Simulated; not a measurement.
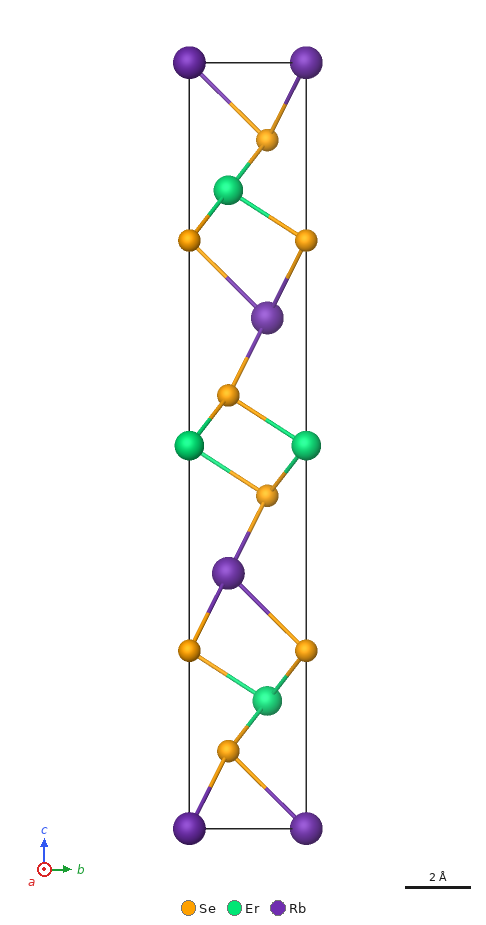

Crystal structure, ball-and-stick style, seen along the a axis. Lines trace the edges of the conventional unit cell.

The box has a = 4.213 Å, b = 4.213 Å, c = 23.911 Å, α = 90.00°, β = 90.00°, γ = 120.00°.

The composition is RbErSe$_{2}$.

### Which of the Bravais lattices applies?

Rhombohedral (trigonal R) lattice; the crystal system is trigonal.

### In how many dimensions do the bonds extend?

With all bonds counted the structure is a three-dimensional framework. Leaving out the bonds to Rb, what remains is ErSe2 layers parallel to (001).

About the cell: it is a measured structure from the Crystallography Open Database, scaled to 104.3 % of the listed volume, and it is unrelaxed. A calculation with the program used it as input.

The run behind this (8 atoms in its input) took 80 s on one thread (processor not recorded). The program was a development build.
